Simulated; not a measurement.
# ZrO2: interstitial Li

Aim: put interstitial Li into a supercell of ZrO2 (P2_1/c host), relax it, and see where its spin, its levels and any extra charge sit.

Method: DFT PBE, scalar-relativistic, plane waves, PAW.

## Step 1: The system as given

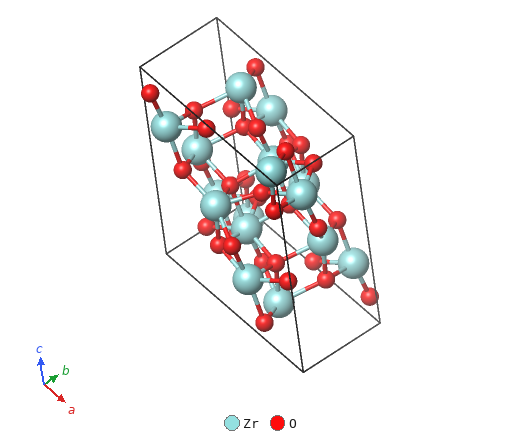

Start, viewed slightly off an axis; zirconium light teal, oxygen red.

Structure file:

```
CELL_PARAMETERS angstrom
4.30094 -5.20230 5.25516
-4.30094 -5.20230 -5.25516
5.99646 5.20230 -5.25516
ATOMIC_POSITIONS crystal
Zr 0.11825 0.87565 0.03360
Zr 0.11825 0.37565 0.53360
Zr 0.61825 0.37565 0.03360
Zr 0.61825 0.87565 0.53360
Zr 0.59205 0.58465 0.71640
Zr 0.59205 0.08465 0.21640
Zr 0.09205 0.08465 0.71640
Zr 0.09205 0.58465 0.21640
Zr 0.38175 0.12435 0.46640
Zr 0.38175 0.62435 0.96640
Zr 0.88175 0.62435 0.46640
Zr 0.88175 0.12435 0.96640
Zr 0.90795 0.41535 0.78360
Zr 0.90795 0.91535 0.28360
Zr 0.40795 0.91535 0.78360
Zr 0.40795 0.41535 0.28360
O 0.34655 0.88245 0.98490
O 0.34655 0.38245 0.48490
O 0.84655 0.38245 0.98490
O 0.84655 0.88245 0.48490
O 0.14755 0.86165 0.26510
O 0.14755 0.36165 0.76510
O 0.64755 0.36165 0.26510
O 0.64755 0.86165 0.76510
O 0.15345 0.11755 0.51510
O 0.15345 0.61755 0.01510
O 0.65345 0.61755 0.51510
O 0.65345 0.11755 0.01510
O 0.35245 0.13835 0.23490
O 0.35245 0.63835 0.73490
O 0.85245 0.63835 0.23490
O 0.85245 0.13835 0.73490
O 0.86895 0.66110 0.86155
O 0.86895 0.16110 0.36155
O 0.36895 0.16110 0.86155
O 0.36895 0.66110 0.36155
O 0.54955 0.50740 0.88845
O 0.54955 0.00740 0.38845
O 0.04955 0.00740 0.88845
O 0.04955 0.50740 0.38845
O 0.63105 0.33890 0.63845
O 0.63105 0.83890 0.13845
O 0.13105 0.83890 0.63845
O 0.13105 0.33890 0.13845
O 0.95045 0.49260 0.61155
O 0.95045 0.99260 0.11155
O 0.45045 0.99260 0.61155
O 0.45045 0.49260 0.11155
```

The runs take a perfect supercell of 48 atoms; the defect goes to fractional position (0.917, 0.750, 0.083).

## Step 2: The perfect supercell

input.yaml

```yaml
crystal:
  lattice:
    - [4.300938, -5.2023, 5.255159]
    - [-4.300938, -5.2023, -5.255159]
    - [5.996462, 5.2023, -5.255159]
  atoms:
    - { symbol: Zr, position: [0.11825, 0.87565, 0.0336] }
    - { symbol: Zr, position: [0.11825, 0.37565, 0.5336] }
    - { symbol: Zr, position: [0.61825, 0.37565, 0.0336] }
    - { symbol: Zr, position: [0.61825, 0.87565, 0.5336] }
    - { symbol: Zr, position: [0.59205, 0.58465, 0.7164] }
    - { symbol: Zr, position: [0.59205, 0.08465, 0.2164] }
    - { symbol: Zr, position: [0.09205, 0.08465, 0.7164] }
    - { symbol: Zr, position: [0.09205, 0.58465, 0.2164] }
    - { symbol: Zr, position: [0.38175, 0.12435, 0.4664] }
    - { symbol: Zr, position: [0.38175, 0.62435, 0.9664] }
    - { symbol: Zr, position: [0.88175, 0.62435, 0.4664] }
    - { symbol: Zr, position: [0.88175, 0.12435, 0.9664] }
    - { symbol: Zr, position: [0.90795, 0.41535, 0.7836] }
    - { symbol: Zr, position: [0.90795, 0.91535, 0.2836] }
    - { symbol: Zr, position: [0.40795, 0.91535, 0.7836] }
    - { symbol: Zr, position: [0.40795, 0.41535, 0.2836] }
    - { symbol: O, position: [0.34655, 0.88245, 0.9849] }
    - { symbol: O, position: [0.34655, 0.38245, 0.4849] }
    - { symbol: O, position: [0.84655, 0.38245, 0.9849] }
    - { symbol: O, position: [0.84655, 0.88245, 0.4849] }
    - { symbol: O, position: [0.14755, 0.86165, 0.2651] }
    - { symbol: O, position: [0.14755, 0.36165, 0.7651] }
    - { symbol: O, position: [0.64755, 0.36165, 0.2651] }
    - { symbol: O, position: [0.64755, 0.86165, 0.7651] }
    - { symbol: O, position: [0.15345, 0.11755, 0.5151] }
    - { symbol: O, position: [0.15345, 0.61755, 0.0151] }
    - { symbol: O, position: [0.65345, 0.61755, 0.5151] }
    - { symbol: O, position: [0.65345, 0.11755, 0.0151] }
    - { symbol: O, position: [0.35245, 0.13835, 0.2349] }
    - { symbol: O, position: [0.35245, 0.63835, 0.7349] }
    - { symbol: O, position: [0.85245, 0.63835, 0.2349] }
    - { symbol: O, position: [0.85245, 0.13835, 0.7349] }
    - { symbol: O, position: [0.86895, 0.6611, 0.86155] }
    - { symbol: O, position: [0.86895, 0.1611, 0.36155] }
    - { symbol: O, position: [0.36895, 0.1611, 0.86155] }
    - { symbol: O, position: [0.36895, 0.6611, 0.36155] }
    - { symbol: O, position: [0.54955, 0.5074, 0.88845] }
    - { symbol: O, position: [0.54955, 0.0074, 0.38845] }
    - { symbol: O, position: [0.04955, 0.0074, 0.88845] }
    - { symbol: O, position: [0.04955, 0.5074, 0.38845] }
    - { symbol: O, position: [0.63105, 0.3389, 0.63845] }
    - { symbol: O, position: [0.63105, 0.8389, 0.13845] }
    - { symbol: O, position: [0.13105, 0.8389, 0.63845] }
    - { symbol: O, position: [0.13105, 0.3389, 0.13845] }
    - { symbol: O, position: [0.95045, 0.4926, 0.61155] }
    - { symbol: O, position: [0.95045, 0.9926, 0.11155] }
    - { symbol: O, position: [0.45045, 0.9926, 0.61155] }
    - { symbol: O, position: [0.45045, 0.4926, 0.11155] }
basis:
  ecutwfc: 420
  fft_grid_basis: typed
kpoints:
  mp_grid: { grid: [2, 2, 2] }
hamiltonian:
  xc: pbe
  pseudopotentials: { kind: paw }
scf:
  occupations: { method: gaussian, width: 0.05 }
output:
  forces: true
  stress: false
  eigenvalues: true
  bader: false
  write_density: true
  volumetric_format: npy
```

Run with:

```
$ dft run input.yaml --threads 4 --pin off --max-ram 10240MiB --backend cpu --events-out ev --progress --plain --runs-dir out
```

Output, shortened:

```text
Warning: RAYON_NUM_THREADS=4 ignored (pool sized by the plan → 4); use --threads N
[...]
Pseudopotentials: kind: paw
Pseudopotential: Zr, paw, valence charge 12, recommended cutoff 420 eV (normal), Zr.paw
Pseudopotential: O, paw, valence charge 6, recommended cutoff 420 eV (normal), O.paw
Functional definition: PBE
[...]
Crystal: 48 atoms, lattice volume = 563.039 Å³
Basis set: ecut = 420 eV, 11017 PW (Γ), exchange–correlation on 120×120×128 points (8 copies of the dense FFT grid, shifted against one another)
Bands: 240, of which v1, the nominal top of the filled ones, is band 192 counted from 1 (191 counted from 0)
Symmetry: 16 space group operations
Space group: P21/c (ITA 14), of the structure as read, at distance tolerance 8.3e-5 Å
[...]
SCF iter   7: F=-85184.302864 eV  HF=-85184.302864 eV  |F-HF|=1.13e-7  |Δ(HF+E_count)|=   5.53e-7  Δρ=4.09e-6  dr2=9.61e-8  ethr=2.60e-11  ⟨swp⟩=8.3  Hψ=5383  notcnv=0
[...]
SCF converged after 7 iterations
Free energy (F): -85184.302864 eV
[...]
E sigma→0 (E₀):  -85184.302864 eV
Fermi energy:    12.361803 eV
[...]
--- Forces (eV/Å), atoms counted from 1 ---
  atom   1  Zr     0.00208790     0.11191239     0.08308068
  atom   2  Zr     0.00208790     0.11191239     0.08308068
  atom   3  Zr     0.00208790     0.11191239     0.08308068
  atom   4  Zr     0.00208790     0.11191239     0.08308068
  atom   5  Zr    -0.00208790     0.11191239    -0.08308068
  atom   6  Zr    -0.00208790     0.11191239    -0.08308068
  atom   7  Zr    -0.00208790     0.11191239    -0.08308068
  atom   8  Zr    -0.00208790     0.11191239    -0.08308068
[...]
--- Band table (eV; the first three rows and the last of 6) ---
[...]
```

Wall time 4.9 s (4 threads of AMD EPYC 9R45 (Zen 5), shared host); peak memory 3.1 GiB.

## Step 3: Relaxing the defect cell

Atoms within 3.2 Å of the site are nudged at random by about 0.03 Å, and the nearest get small starting moments, so that symmetry and spin can break.

input.yaml

```yaml
crystal:
  lattice:
    - [4.300938, -5.2023, 5.255159]
    - [-4.300938, -5.2023, -5.255159]
    - [5.996462, 5.2023, -5.255159]
  atoms:
    - { symbol: Zr, position: [0.1154240054, 0.8677283906, 0.0274848243] }
    - { symbol: Zr, position: [0.11825, 0.37565, 0.5336] }
    - { symbol: Zr, position: [0.61825, 0.37565, 0.0336] }
    - { symbol: Zr, position: [0.61825, 0.87565, 0.5336] }
    - { symbol: Zr, position: [0.5923247484, 0.5816011645, 0.7139142478] }
    - { symbol: Zr, position: [0.59205, 0.08465, 0.2164] }
    - { symbol: Zr, position: [0.09205, 0.08465, 0.7164] }
    - { symbol: Zr, position: [0.1040742927, 0.5915876364, 0.2177978557] }
    - { symbol: Zr, position: [0.38175, 0.12435, 0.4664] }
    - { symbol: Zr, position: [0.38175, 0.62435, 0.9664] }
    - { symbol: Zr, position: [0.88175, 0.62435, 0.4664] }
    - { symbol: Zr, position: [0.88175, 0.12435, 0.9664] }
    - { symbol: Zr, position: [0.90795, 0.41535, 0.7836] }
    - { symbol: Zr, position: [0.9061328949, 0.9186511793, 0.2845902893], spin: 0.5 }
    - { symbol: Zr, position: [0.40795, 0.91535, 0.7836] }
    - { symbol: Zr, position: [0.40795, 0.41535, 0.2836] }
    - { symbol: O, position: [0.34655, 0.88245, 0.9849] }
    - { symbol: O, position: [0.34655, 0.38245, 0.4849] }
    - { symbol: O, position: [0.8498392724, 0.3834427765, 0.9874480307] }
    - { symbol: O, position: [0.84655, 0.88245, 0.4849] }
    - { symbol: O, position: [0.1509556375, 0.8566384327, 0.2638576712], spin: 0.5 }
    - { symbol: O, position: [0.14755, 0.36165, 0.7651] }
    - { symbol: O, position: [0.64755, 0.36165, 0.2651] }
    - { symbol: O, position: [0.64755, 0.86165, 0.7651] }
    - { symbol: O, position: [0.15345, 0.11755, 0.5151] }
    - { symbol: O, position: [0.1584036404, 0.621783396, 0.0167014614] }
    - { symbol: O, position: [0.65345, 0.61755, 0.5151] }
    - { symbol: O, position: [0.65345, 0.11755, 0.0151] }
    - { symbol: O, position: [0.35245, 0.13835, 0.2349] }
    - { symbol: O, position: [0.35245, 0.63835, 0.7349] }
    - { symbol: O, position: [0.8515587695, 0.6354909064, 0.2363380006] }
    - { symbol: O, position: [0.85245, 0.13835, 0.7349] }
    - { symbol: O, position: [0.8725908476, 0.6640634318, 0.8660033892], spin: 0.5 }
    - { symbol: O, position: [0.86895, 0.1611, 0.36155] }
    - { symbol: O, position: [0.36895, 0.1611, 0.86155] }
    - { symbol: O, position: [0.36895, 0.6611, 0.36155] }
    - { symbol: O, position: [0.5488775897, 0.5050426337, 0.8866279293] }
    - { symbol: O, position: [0.54955, 0.0074, 0.38845] }
    - { symbol: O, position: [0.04955, 0.0074, 0.88845] }
    - { symbol: O, position: [0.04955, 0.5074, 0.38845] }
    - { symbol: O, position: [0.63105, 0.3389, 0.63845] }
    - { symbol: O, position: [0.6285772398, 0.830232139, 0.1309669133] }
    - { symbol: O, position: [0.13105, 0.8389, 0.63845] }
    - { symbol: O, position: [0.13105, 0.3389, 0.13845] }
    - { symbol: O, position: [0.95045, 0.4926, 0.61155] }
    - { symbol: O, position: [0.9541216831, 1.0012052584, 0.1142313966], spin: 0.5 }
    - { symbol: O, position: [0.45045, 0.9926, 0.61155] }
    - { symbol: O, position: [0.45045, 0.4926, 0.11155] }
    - { symbol: Li, position: [0.9233176747, 0.7523133932, 0.0884263936], spin: 0.5 }
magnetization:
  spin_polarized: true
basis:
  ecutwfc: 420
  fft_grid_basis: typed
kpoints:
  mp_grid: { grid: [2, 2, 2] }
hamiltonian:
  xc: pbe
  pseudopotentials: { kind: paw }
scf:
  occupations: { method: gaussian, width: 0.05 }
output:
  forces: true
  stress: false
  eigenvalues: false
  bader: false
  write_density: false
  volumetric_format: npy
  populations: true
relax:
  adjacent_minimum: "off"
  max_steps: 30
  f_tol: 0.05
```

Run with:

```
$ dft run input.yaml --threads 4 --pin off --max-ram 10240MiB --backend cpu --events-out ev --progress --plain --runs-dir out
```

Output:

```text
settings of this run that can trade accuracy for cost: output.eigenvalues: false. Do not mix this run's numbers with those of runs without the same settings; the input reference describes each key
Warning: RAYON_NUM_THREADS=4 ignored (pool sized by the plan → 4); use --threads N
Engine: dft, x86_64-unknown-linux-gnu
Pseudopotentials: kind: paw
Pseudopotential: Zr, paw, valence charge 12, recommended cutoff 420 eV (normal), Zr.paw
Pseudopotential: O, paw, valence charge 6, recommended cutoff 420 eV (normal), O.paw
Pseudopotential: Li, paw, valence charge 3, recommended cutoff 420 eV (normal), Li.paw
Functional definition: PBE
  parameter kappa = 0.804
  parameter beta = 0.06672455060314922
  exchange = pbe_x(kappa = kappa, mu = beta*pi^2/3)
  correlation = pbe_c(beta = beta)
Crystal: 49 atoms, lattice volume = 563.039 Å³
Basis set: ecut = 420 eV, 11017 PW (Γ), exchange–correlation on 120×120×128 points (8 copies of the dense FFT grid, shifted against one another)
Bands: 244, of which v1, the nominal top of the filled ones, is band 194 counted from 1 (193 counted from 0)
Symmetry: 1 space group operations
Space group: P1 (ITA 1), of the structure as read, at distance tolerance 8.3e-5 Å
Magnetic group: BNS 1.1 (UNI 1), of the structure as read, at distance tolerance 8.3e-5 Å
k-points: 8
Non-local potential: Zr, projectors of the file, l = 0: 3, l = 1: 2, l = 2: 2, l = 3: 2
Non-local potential: O, projectors of the file, l = 0: 2, l = 1: 2, l = 2: 1
Non-local potential: Li, projectors of the file, l = 0: 3, l = 1: 2, l = 2: 1
PAW form: soft (Blöchl's): semilocal exchange-correlation on the pseudo side does not see the compensation charge
PAW one-centre angular grid: Zr, 590 points (default); XC on 64 Gauss nodes
PAW one-centre angular grid: O, 110 points (default); XC on 64 Gauss nodes
PAW one-centre angular grid: Li, 110 points (default); XC on 64 Gauss nodes
Initial density: superposition of atomic densities (chi_scale 0.1, normalization cell, long waves kept (reshape's long-wave potential 0.09 eV rms))
Starting moments: Σ|m| = 2.5 μB on 5 of 49 sites
Initial wavefunctions: pseudopotential atomic-orbital guess
Functional: x = pbe(κ = 0.804, μ = 0.2195149727645171), c = pbe(β = 0.06672455060314922)
SCF iter   1: F=—  HF=-85380.080828 eV  |F-HF|=—  |Δ(HF+E_count)|=         —  Δρ=3.12e-2 (↑3.12e-2 ↓2.95e-2)  dr2=2.32e1  dr2_m=4.53e-1  M=0.996 μB ∫|m|=1.141 μB  β_m=0.30  ethr=3.10e-3  ⟨swp⟩=5.6  Hψ=14583  notcnv=0  defer=282
Mixer restart at iter 1: flushing history
preconditioner: auto → Resta (q_TF=auto, 2.563 Å⁻¹)  ε∞=5.9  [insulator: Δε(μ)=0.160 eV  Ē_g=11.345 eV  σ=0.050 eV  W_gap=0.98  n_scr=160 (ndim 8)  ℏωp=25.1 eV  f_vac=0.000  D(μ)=0.29/eV (n_scr^D=0)  ε∞_Penn≈5.9]
spin=Collinear: Resta preconditioning applied to the charge; magnetization (m = ρ↑ − ρ↓) channel mixes plain (no charge-response kernel on spin).
SCF iter   2: F=—  HF=-85379.989424 eV  |F-HF|=—  |Δ(HF+E_count)|=   9.14e-2  Δρ=2.21e-2 (↑2.12e-2 ↓2.21e-2)  dr2=1.12e1  dr2_m=2.75e-1  M=0.997 μB ∫|m|=1.105 μB  β_m=0.58  ethr=3.10e-3  ⟨swp⟩=2.0  Hψ=4676  notcnv=0  defer=720
SCF iter   3: F=—  HF=-85384.544106 eV  |F-HF|=—  |Δ(HF+E_count)|=    4.55e0  Δρ=7.81e-3 (↑7.81e-3 ↓7.42e-3)  dr2=1.57e0  dr2_m=2.56e-2  M=0.961 μB ∫|m|=1.035 μB  β_m=0.63  ethr=2.89e-3  ⟨swp⟩=2.0  Hψ=6072  notcnv=0  defer=720
SCF iter   4: F=—  HF=-85384.499833 eV  |F-HF|=—  |Δ(HF+E_count)|=   4.43e-2  Δρ=3.91e-3 (↑3.91e-3 ↓2.96e-3)  dr2=2.50e-1  dr2_m=6.09e-3  M=0.851 μB ∫|m|=0.935 μB  β_m=0.81  ethr=4.05e-4  ⟨swp⟩=2.8  Hψ=6213  notcnv=0  defer=678
SCF iter   5: F=—  HF=-85384.663609 eV  |F-HF|=—  |Δ(HF+E_count)|=         —  Δρ=1.88e-3 (↑1.88e-3 ↓1.86e-3)  dr2=8.08e-2  dr2_m=3.14e-4  M=0.819 μB ∫|m|=0.891 μB  β_m=0.81  ethr=6.45e-5  ⟨swp⟩=2.1  Hψ=6869  notcnv=0  defer=678
Mixer restart at iter 5: flushing history
[... 114 lines left out ...]
    - { symbol: O, position: [0.850063983398895, 0.8850241103215738, 0.4888693856571402] }
    - { symbol: O, position: [0.15630660286805032, 0.8662344304312203, 0.2739074448155612] }
    - { symbol: O, position: [0.14997779303866987, 0.36486996866645693, 0.771148361010895] }
    - { symbol: O, position: [0.6518838607324188, 0.3605325316369114, 0.2670212252342814] }
    - { symbol: O, position: [0.6503151595300264, 0.8590322049748367, 0.7654619778886596] }
    - { symbol: O, position: [0.17039459030518084, 0.13146658789090876, 0.5317581716574388] }
    - { symbol: O, position: [0.15774969107042386, 0.6216980415436834, 0.018460730775671813] }
    - { symbol: O, position: [0.6576106054429743, 0.6184435364051563, 0.5129927348217378] }
    - { symbol: O, position: [0.6598402268873744, 0.11705573943028513, 0.018099149449708918] }
    - { symbol: O, position: [0.3566114174700793, 0.13764155243042403, 0.23258332893771438] }
    - { symbol: O, position: [0.35435377654942585, 0.6385496919214113, 0.730744916641511] }
    - { symbol: O, position: [0.8523124029431899, 0.6454248726998857, 0.2242470515495125] }
    - { symbol: O, position: [0.857031692263075, 0.14023203938805975, 0.7383716760451471] }
    - { symbol: O, position: [0.8635288003636971, 0.660584615840841, 0.8703578752484511] }
    - { symbol: O, position: [0.8735344041505162, 0.1666328242374952, 0.3707096561184808] }
    - { symbol: O, position: [0.3710610748639353, 0.1601935218291408, 0.8696275151547581] }
    - { symbol: O, position: [0.369683998261898, 0.6603110210418197, 0.36565623219718796] }
    - { symbol: O, position: [0.5490234331328094, 0.5026947453279361, 0.8824435407308413] }
    - { symbol: O, position: [0.5514023975080277, 0.0017071012080694947, 0.3848779286977998] }
    - { symbol: O, position: [0.04989822571003372, 0.0003483234374073163, 0.888655196840762] }
    - { symbol: O, position: [0.045905813473036475, 0.5045149420471903, 0.38481996634065396] }
    - { symbol: O, position: [0.6364743426455868, 0.3407099465991167, 0.6301513807443093] }
    - { symbol: O, position: [0.6441777378054125, 0.8369269015300347, 0.13590744503963734] }
    - { symbol: O, position: [0.13732631129081804, 0.842457500792701, 0.6351589793552115] }
    - { symbol: O, position: [0.1337864784328473, 0.33754787876997416, 0.1344845597721537] }
    - { symbol: O, position: [0.9595303551890958, 0.5065714613436804, 0.6206258805391915] }
    - { symbol: O, position: [0.9493568026551295, 0.9853132095775212, 0.1132410494548394] }
    - { symbol: O, position: [0.4602700429449348, 1.0010571739110898, 0.6169466482648241] }
    - { symbol: O, position: [0.4561791873251895, 0.4971111528236122, 0.11354922041376911] }
    - { symbol: Li, position: [0.7685147774613853, 0.6979010731686264, 0.02159498560005131] }
--- Löwdin populations: 49 sites ---
  site symbol       q [e]    m [muB]
     0     Zr     10.5822     0.0000
     1     Zr     10.5951     0.0000
     2     Zr     10.6161     0.0000
     3     Zr     10.5829     0.0000
     4     Zr     10.6314     0.0000
     5     Zr     10.5775     0.0000
     6     Zr     10.5898     0.0000
     7     Zr     10.5912     0.0000
     8     Zr     10.5866     0.0000
     9     Zr     10.5889     0.0000
    10     Zr     10.5932     0.0000
    11     Zr     10.5726     0.0000
    12     Zr     10.5704     0.0000
    13     Zr     10.6807     0.0000
    14     Zr     10.5903     0.0000
    15     Zr     10.5817     0.0000
    16      O      6.6855    -0.0000
    17      O      6.6801    -0.0000
    18      O      6.6954    -0.0000
    19      O      6.6760    -0.0000
    20      O      6.6908    -0.0000
    21      O      6.6876    -0.0000
    22      O      6.6866    -0.0000
    23      O      6.6880    -0.0000
    24      O      6.6736     0.0000
    25      O      6.6868    -0.0000
    26      O      6.6784    -0.0000
    27      O      6.6828    -0.0000
    28      O      6.6886    -0.0000
    29      O      6.6804    -0.0000
    30      O      6.7454    -0.0000
    31      O      6.6897    -0.0000
    32      O      6.7308    -0.0000
    33      O      6.6328    -0.0000
    34      O      6.6290    -0.0000
    35      O      6.6449    -0.0000
    36      O      6.7379    -0.0000
    37      O      6.6408    -0.0000
    38      O      6.6365    -0.0000
    39      O      6.6381    -0.0000
    40      O      6.6387    -0.0000
    41      O      6.7007    -0.0000
    42      O      6.6422    -0.0000
    43      O      6.6433    -0.0000
    44      O      6.6423    -0.0000
    45      O      6.6838     0.0000
    46      O      6.6391    -0.0000
    47      O      6.6382    -0.0000
    48     Li      2.2835    -0.0000
  spilling = 0.004266 (of n_electrons = 387.000000)
settings of this run that can trade accuracy for cost: output.eigenvalues: false. Do not mix this run's numbers with those of runs without the same settings; the input reference describes each key
```

Run time: 2.6 min. Hardware: 4 threads of AMD EPYC 9R45 (Zen 5), shared host; peak memory 3.8 GiB.

```
step  energy from step 1 (eV)  largest force component (eV/Å)
   1                    0.000                           6.161
   2                   -1.781                           2.466
   3                   -2.364                           1.398
   4                   -2.798                           1.078
   5                   -3.121                           0.788
   6                   -3.316                           0.338
   7                   -3.380                           0.088
   8                   -3.386                           0.086
   9                   -3.387                           0.018
```

(Continued in part 2 of 3.)
